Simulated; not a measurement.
System: GaN, space group F-43m (No. 216).

Starting cell:
```
Ga N
1.0
     0.00000    2.25350    2.25350
     2.25350    0.00000    2.25350
     2.25350    2.25350    0.00000
Ga N
1 1
Direct
  0.00000 0.00000 0.00000
  0.25000 0.25000 0.25000
```

Computed with an electronic-structure code: plane-wave DFT, no spin polarisation; energies at scaled volumes of the given cell, shape and fractions fixed, counted from the fit's minimum, third-order Birch-Murnaghan fit. Level: revPBE.

- k mesh: 10×10×10
- occupations: Fermi–Dirac
- smearing width: 0.05 eV
- potentials: built-in PAW
- wave cutoff: 420 eV
- density cutoff: 1680 eV

Describe the result: the energy and pressure against volume. The volume takes the values 10.76, 10.99, 11.21, 11.44, 11.67, 11.90, 12.13 Å³/atom.

A third-order Birch–Murnaghan fit gives V0 = 11.96 Å³/atom, B0 = 164 GPa and B′ = 4.4. The energy is 75.56 meV/atom at volume 10.76 Å³/atom and 1.14 meV/atom at 12.13 Å³/atom; the lowest computed point is at volume 11.90 Å³/atom (0.17 meV/atom). The pressure falls from 22.04 GPa at volume 10.76 Å³/atom to −2.18 GPa at 12.13 Å³/atom, and changes sign near 11.97 Å³/atom.

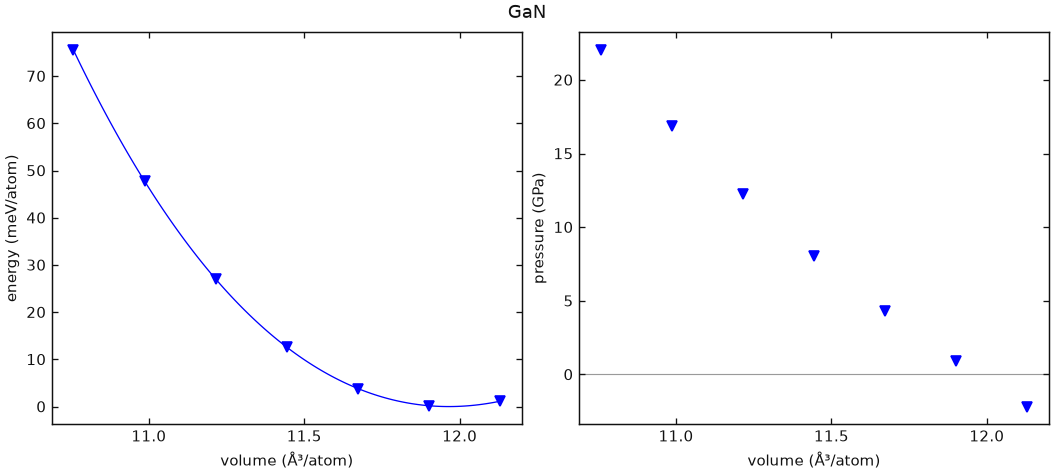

Caveats: the functional was run on potentials made for another functional.

Run time: the revPBE equation of state behind this (2 atoms in its input) took 5.5 s of wall time on 2 threads of Intel Xeon Platinum 8375C (Ice Lake). The host was shared with other jobs. The program was a development build.
